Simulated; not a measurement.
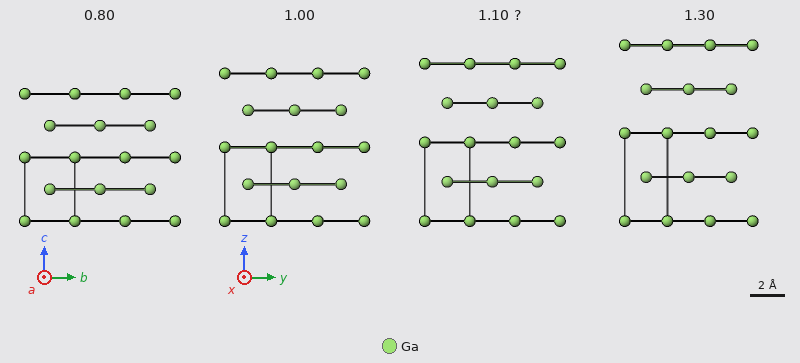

A scan of crystalline Ga (I4/mmm): the ratio of the cell's length along z to its lengths across, counted as 1 for the reference, is changed at fixed volume (a c/a path), with the atoms kept at their fractional coordinates. x, y and z are the Cartesian axes of the input. A ball-and-stick model of the conventional cell (2 times the calculation's cell), repeated 2 × 3 × 2 with one cell outlined, seen along the a axis. Lengths and directions refer to the drawn axes.

Level of theory: DFT PBEsol, scalar-relativistic, plane waves, PAW. (plane-wave cutoff 420 eV; k-point mesh 26 × 26 × 26; occupations gaussian; smearing width 0.15 eV; no spin polarisation). Energies (free energies at the smearing named) are counted from the cell as listed in its source, which wasn't relaxed.

```json
{"axial ratio over its reference value": "0.80", "E − E(ref) (meV/atom)": "3.7"}
{"axial ratio over its reference value": "0.85", "E − E(ref) (meV/atom)": "1.7"}
{"axial ratio over its reference value": "0.92", "E − E(ref) (meV/atom)": "1.9"}
{"axial ratio over its reference value": "0.96", "E − E(ref) (meV/atom)": "0.1"}
{"axial ratio over its reference value": "1.00", "E − E(ref) (meV/atom)": "0.0"}
{"axial ratio over its reference value": "1.05", "E − E(ref) (meV/atom)": "1.8"}
{"axial ratio over its reference value": "1.10", "E − E(ref) (meV/atom)": "?"}
{"axial ratio over its reference value": "1.20", "E − E(ref) (meV/atom)": "32.5"}
{"axial ratio over its reference value": "1.30", "E − E(ref) (meV/atom)": "83.4"}
```

Q: Estimate the missing energy from the other rows, and compare with the calculation.

A: A straight line between the two neighbours gives 12.0 meV/atom. A cubic through the four nearest rows (1.00, 1.05, 1.20, 1.30) gives, with Lagrange weights, (−0.3333)(0.0) + (1.0667)(1.8) + (0.3333)(32.5) + (−0.0667)(83.4) = 7.2 meV/atom. The calculation gives 8.4 meV/atom, so the cubic is 1.2 meV/atom too low and the straight line 3.6 meV/atom too high, as the curve bends upwards here.

The whole profile:

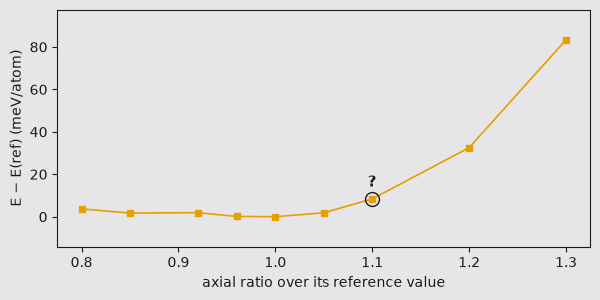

Timing: 9 of the runs behind this (PBEsol single point) needed 12 to 16 s of wall time each (median 14 s), on one thread of Arm Neoverse V2. Launch command: `dft run input.yaml --threads 1 --pin off --max-ram 2560MiB --backend cpu --events-out ev --progress --plain --runs-dir out`. The hosts were shared with other jobs. The program was a development build.
